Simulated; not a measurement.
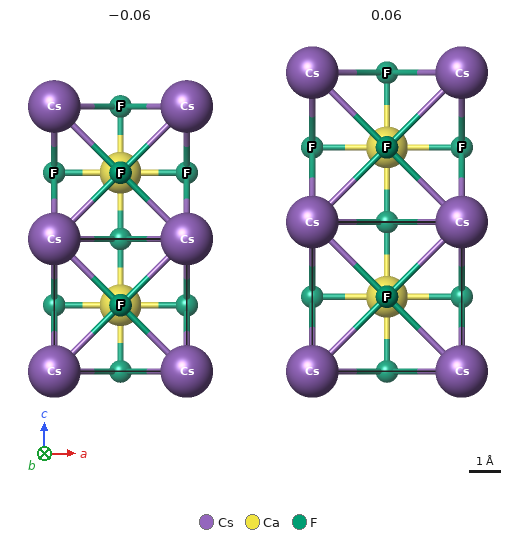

A crystal of CsCaF$_{3}$ (set up in Pm-3m), under equal strain along all axes (cell held, atoms fixed by symmetry), with energies (extrapolated to zero smearing) counted from the relaxed crystal, which is the row at zero. The picture shows the first and the last member. A ball-and-stick model of the cell of the calculation, repeated 1 × 1 × 2 with one cell outlined, seen along the b axis.

Computed with an electronic-structure code: DFT PBE, scalar-relativistic, plane waves, PAW. Settings: plane-wave cutoff 420 eV; k-point mesh 6 × 6 × 6; occupations gaussian; smearing width 0.02 eV; no spin polarisation.

```csv
strain,energy (meV/atom),a (Å),band gap (eV)
−0.06,115.42,4.304,8.14
−0.04,?,?,?
−0.02,11.22,4.487,7.33
0.0,0.00,4.579,6.93
0.02,9.14,4.671,6.57
0.04,34.39,4.762,6.25
0.06,72.57,4.854,5.95
```

One row is withheld. What does the calculation give there?

Answer. A parabola through three neighbouring rows (−0.06, −0.02, 0.0) gives, with Lagrange weights, (0.3333)(115.42) + (1.0000)(11.22) + (−0.3333)(0.00) = 49.69 meV/atom. The calculation gives 47.66 meV/atom (a = 4.396 Å). The estimate is 2.03 meV/atom too high. For the gap a parabola through the rows −0.06, −0.02, 0.0 gives 7.73 eV, and the calculation 7.73 eV (semilocal gaps, lower than measured ones as a rule). From the first member to the last: Cs–F 3.044 → 3.432 Å, Ca–F 2.152 → 2.427 Å.

The whole series:

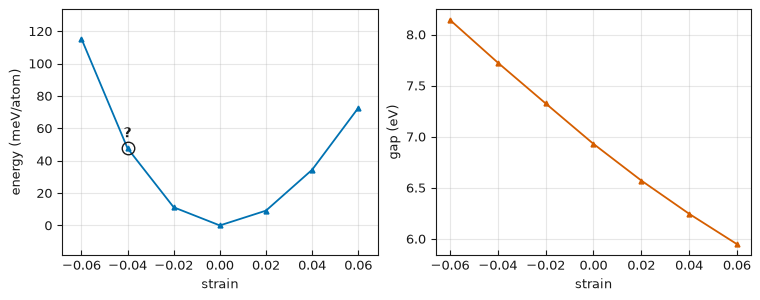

Time and hardware: 7 of the runs behind this (PBE single point; inputs of 5 atoms) took 2 to 3.2 s of wall time each (median 2.1 s), on one thread of AMD EPYC 7R43 (Zen 3) or Intel Xeon Platinum 8375C (Ice Lake). Launch command: `dft run input.yaml --threads 1 --pin off --max-ram 2560MiB --backend cpu --events-out ev --progress --plain --runs-dir out`. The hosts were shared, and the program was a development build.
